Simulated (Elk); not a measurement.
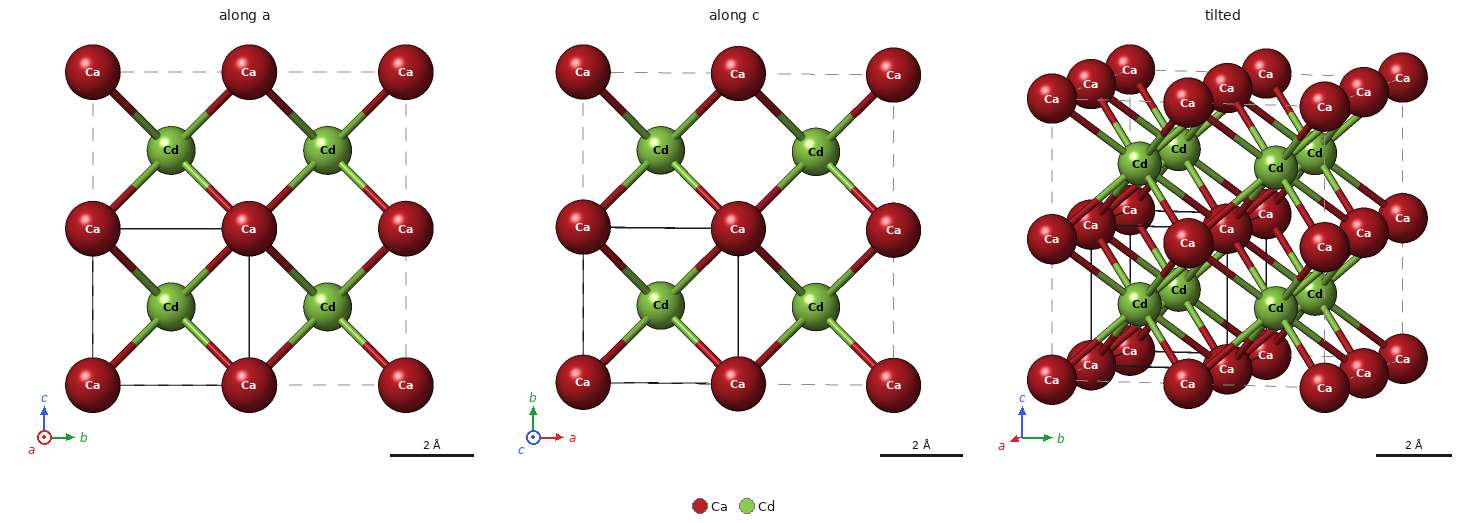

The crystal in a ball-and-stick representation, seen along the a axis, along the c axis and slightly off an axis. Solid lines give the unit cell, repeated here 2×2×2 times. Cell: a = 3.809 Å, b = 3.809 Å, c = 3.809 Å, α = 90.00°, β = 90.00°, γ = 90.57°.

In words:

The formula is CaCd. Strictly the space group is Cmmm (No. 65, within 0.01 Å). It is a distorted form of a primitive cubic structure, space group Pm-3m (No. 221) within 0.25 Å: caesium chloride (CsCl, B2) type. Content of the cell: 1 Ca, 1 Cd (Z = 1). The coordination shell of Ca holds eight Cd in a cubic arrangement at about 3.3 Å. The Cd atoms are each bonded to eight Ca in a cubic arrangement at about 3.3 Å. The bonds build a three-dimensional framework.

Origin of the cell: a structure listed in the Materials Project. The cell was then strained or its atoms displaced on purpose. It went into a calculation with Elk.

Time and hardware: the Elk run behind this (2 atoms in its input) took 60 s (wall time) on one thread (processor not recorded).
